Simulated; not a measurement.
Single-point calculation, with input and output: AlAs (part 2 of 2)

AlAs (slab, 16 atoms in the cell); DFT PBE+D3(BJ), scalar-relativistic, plane waves, PAW, no spin polarisation; cutoff 420 eV, 2×2×1 k-mesh, Gaussian smearing of 0.05 eV. The structure derives from an entry of the Crystallography Open Database. It belongs to a series of runs on one base structure; here: the slab at its places in the relaxed adsorbed structure.

Geometry of the input (Å; fractional positions):
```
8.0104  0.0000  0.0000
-4.0052  6.9372  0.0000
0.0000  0.0000  25.3177
As 0.5000  0.0000  0.3160
As 0.5000  0.5000  0.3160
As 0.0000  0.0000  0.3160
As -0.0000  0.5000  0.3160
Al 0.1667  0.8333  0.3483
Al 0.1667  0.3333  0.3483
Al 0.6667  0.8333  0.3483
Al 0.6667  0.3333  0.3483
As 0.6716  0.8350  0.4482
As 0.6695  0.3333  0.4505
As 0.1600  0.8347  0.4492
As 0.1598  0.3237  0.4489
Al 0.3312  0.6647  0.4633
Al 0.3364  0.1676  0.4790
Al 0.8295  0.6642  0.4822
Al 0.8301  0.1632  0.4826
```

Output, continued
```
--- Forces (eV/Å), atoms counted from 1 ---
  atom   1  As    -0.01296736    -0.03430672     0.60240886
  atom   2  As    -0.03481635     0.00366795     0.60316665
  atom   3  As     0.00561165    -0.00020836     0.44453476
  atom   4  As     0.02717449     0.01496831     0.59669663
  atom   5  Al    -0.15191095     0.07966810    -0.83533868
  atom   6  Al    -0.00958908    -0.17045835    -0.85722790
  atom   7  Al     0.16654590     0.10055863    -0.93344307
  atom   8  Al     0.01975039     0.01099344    -0.69924418
  atom   9  As     0.17813861     0.09654415     0.70710634
  atom  10  As     0.02234030     0.01192781     0.54325626
  atom  11  As    -0.15699572     0.07251196     0.60650075
  atom  12  As    -0.00664758    -0.16961062     0.62820811
  atom  13  Al    -0.01665886    -0.01147937    -0.11472295
  atom  14  Al    -0.01965235    -0.01144957    -0.44086224
  atom  15  Al     0.01494880    -0.02232968    -0.42947941
  atom  16  Al    -0.02526940     0.02899903    -0.42161028
  max |Σ_I F_I| component: 5.03e-5 eV/Å
--- Band table (eV) ---
  k-point 0: bands = ["-37.2360", "-37.2282", "-37.2203", "-37.2199", "-37.2194", "-37.2161", "-37.2114", "-37.2109", "-37.2053", "-37.2046", "-37.2034", "-37.2028", "-37.1887", "-37.1880", "-37.1865", "-37.1841", "-37.1836", "-37.1804", "-37.1778", "-37.1769", "-35.6539", "-35.6509", "-35.6439", "-35.6432", "-35.6411", "-35.6404", "-35.6357", "-35.6261", "-35.6261", "-35.6140", "-35.6127", "-35.6114", "-35.6101", "-35.5984", "-35.5972", "-35.4668", "-35.4613", "-35.4609", "-35.4429", "-35.4425", "-14.0028", "-12.9131", "-12.9005", "-12.8775", "-12.0625", "-11.0155", "-11.0064", "-10.9039", "-8.0477", "-7.9084", "-7.8830", "-6.5894", "-6.5764", "-6.5557", "-6.4784", "-4.5639", "-4.5311", "-4.3941", "-4.3193", "-4.2714", "-4.2308", "-3.2630", "-3.2577", "-3.2390", "-2.5631", "-2.5421", "-2.5375", "-2.5270", "-2.4901", "-2.2301", "-1.4213", "-1.4209", "-1.0535", "-1.0421", "-0.9560", "-0.6584", "-0.3332", "-0.2590", "-0.2289", "-0.0505", "1.0752", "1.1922", "1.2249", "1.3030", "1.5948", "1.6057", "1.7044", "1.9176"]
  k-point 1: bands = ["-37.2359", "-37.2282", "-37.2202", "-37.2199", "-37.2195", "-37.2161", "-37.2114", "-37.2109", "-37.2052", "-37.2046", "-37.2034", "-37.2029", "-37.1885", "-37.1879", "-37.1866", "-37.1839", "-37.1839", "-37.1804", "-37.1776", "-37.1773", "-35.6538", "-35.6509", "-35.6439", "-35.6432", "-35.6411", "-35.6404", "-35.6357", "-35.6261", "-35.6261", "-35.6140", "-35.6126", "-35.6114", "-35.6102", "-35.5984", "-35.5972", "-35.4668", "-35.4613", "-35.4609", "-35.4429", "-35.4425", "-13.5586", "-13.5200", "-12.9294", "-12.9048", "-11.6295", "-11.5732", "-11.0212", "-10.9479", "-7.5997", "-7.5261", "-6.6879", "-6.4618", "-6.2896", "-6.2352", "-5.7608", "-5.5796", "-5.5116", "-5.4877", "-4.2522", "-4.2325", "-4.0334", "-3.9949", "-3.9186", "-3.8716", "-3.7854", "-3.7357", "-2.4308", "-2.3336", "-2.0998", "-2.0374", "-1.8604", "-1.7709", "-1.3065", "-1.2009", "-0.9466", "-0.3817", "0.2645", "0.3773", "1.2195", "1.4959", "1.6275", "1.7149", "2.1039", "2.2085", "2.3274", "2.3874", "2.7230", "2.8423"]
  k-point 2: bands = ["-37.2359", "-37.2282", "-37.2203", "-37.2199", "-37.2194", "-37.2161", "-37.2113", "-37.2109", "-37.2053", "-37.2046", "-37.2034", "-37.2029", "-37.1886", "-37.1879", "-37.1865", "-37.1842", "-37.1837", "-37.1804", "-37.1778", "-37.1770", "-35.6539", "-35.6509", "-35.6439", "-35.6432", "-35.6411", "-35.6404", "-35.6357", "-35.6261", "-35.6261", "-35.6140", "-35.6127", "-35.6114", "-35.6101", "-35.5984", "-35.5972", "-35.4668", "-35.4613", "-35.4609", "-35.4429", "-35.4425", "-13.5572", "-13.5218", "-12.9200", "-12.9137", "-11.6346", "-11.5666", "-11.0276", "-10.9433", "-7.6071", "-7.5110", "-6.7174", "-6.4303", "-6.3080", "-6.2178", "-5.7889", "-5.5615", "-5.5260", "-5.4779", "-4.2660", "-4.2004", "-4.0419", "-3.9834", "-3.9349", "-3.8593", "-3.7866", "-3.7384", "-2.4554", "-2.3032", "-2.1052", "-2.0330", "-1.8769", "-1.7672", "-1.3481", "-1.1056", "-1.0101", "-0.3737", "0.2509", "0.4006", "1.1817", "1.5718", "1.6119", "1.7185", "2.0779", "2.2000", "2.3314", "2.3770", "2.7320", "2.8373"]
  k-point 3: bands = ["-37.2359", "-37.2282", "-37.2202", "-37.2199", "-37.2195", "-37.2161", "-37.2114", "-37.2109", "-37.2052", "-37.2046", "-37.2034", "-37.2029", "-37.1885", "-37.1879", "-37.1866", "-37.1840", "-37.1838", "-37.1804", "-37.1775", "-37.1773", "-35.6538", "-35.6509", "-35.6439", "-35.6432", "-35.6411", "-35.6404", "-35.6357", "-35.6261", "-35.6261", "-35.6140", "-35.6126", "-35.6114", "-35.6102", "-35.5984", "-35.5972", "-35.4668", "-35.4613", "-35.4609", "-35.4429", "-35.4425", "-13.5595", "-13.5192", "-12.9306", "-12.9033", "-11.6285", "-11.5743", "-11.0201", "-10.9491", "-7.6001", "-7.5295", "-6.6819", "-6.4632", "-6.2845", "-6.2384", "-5.7593", "-5.5822", "-5.5120", "-5.4893", "-4.2456", "-4.2341", "-4.0314", "-3.9966", "-3.9167", "-3.8734", "-3.7859", "-3.7371", "-2.4283", "-2.3390", "-2.0991", "-2.0382", "-1.8615", "-1.7760", "-1.2983", "-1.2143", "-0.9399", "-0.3816", "0.2652", "0.3757", "1.2362", "1.4943", "1.6295", "1.7158", "2.1076", "2.2074", "2.3245", "2.3897", "2.7097", "2.8385"]
```

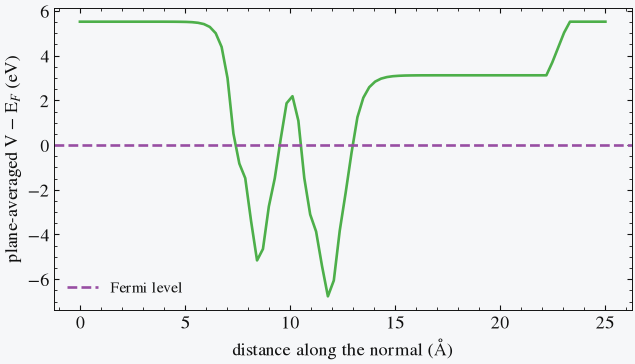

Fig. 1: Plane average of the electrostatic potential energy of an electron across the cell, from the Fermi level. The vacuum level lies 3.12 eV above the Fermi level on the upper side and 5.52 eV on the lower.

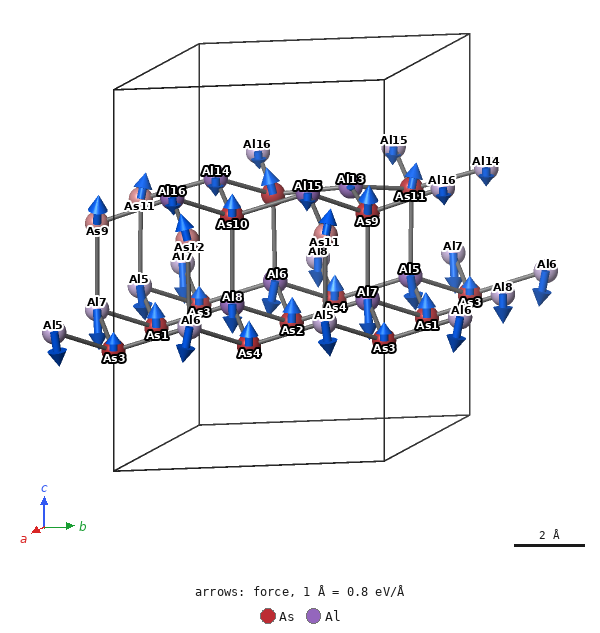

Fig. 2: Forces on the atoms as blue arrows (ball-and-stick view of the cell of the calculation, with the vacuum cut short, seen slightly off an axis; neighbours outside the cell are drawn fainter; atoms are numbered from 1 in the order of the input). The largest act on Al7 (0.95 eV/Å); Al6 (0.87 eV/Å); Al5 (0.85 eV/Å); As9 (0.74 eV/Å), among others. The geometry is not a stationary point of this energy.

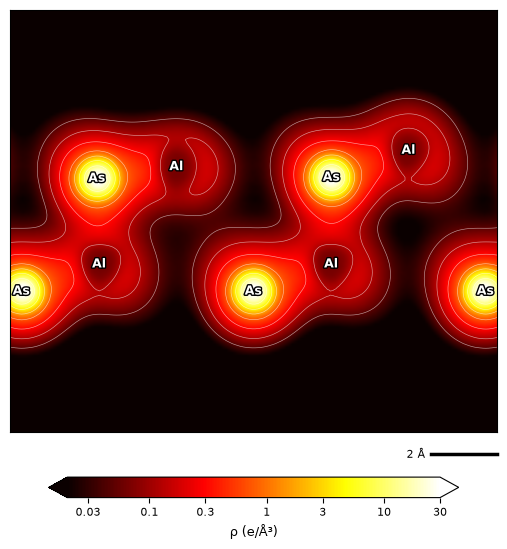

Fig. 3: Valence pseudo-density on the (110) plane of the calculation cell, a cut from vacuum to vacuum. The section cuts through As and Al sites. Al–As (2.39 Å): ρ at the midpoint is about 0.53 e/Å³. Al–As (2.45 Å): the density is about 0.48 e/Å³ at the midpoint. Al–As (2.55 Å): ρ at the midpoint is about 0.36 e/Å³. Al–As (2.59 Å): ρ at the midpoint is about 0.34 e/Å³. The density dies away to nearly zero in the vacuum. In a PAW calculation such maps are meaningful between the atoms, not at the nuclei.

Key numbers

| quantity | value |
| --- | --- |
| outcome | converged |
| electrons treated | 144 |
| free energy | −43152.3166 eV |
| vacuum level above the Fermi level, top face | 3.12 eV |
| vacuum level above the Fermi level, bottom face | 5.52 eV |
| Fermi energy | −1.378 eV |
| gap on the k-point mesh | 0.07 eV |
| vacuum level above the Fermi level (upper face) | 3.12 eV |
| largest force (length of the vector) | 0.954 eV/Å |
| wall time | 5.6 s (CPU time 20 s) |
| peak memory | 2.8 GiB |

Hardware used: 4 threads of Intel Xeon 6975P-C (Granite Rapids). The host was shared, and the program was a development build.
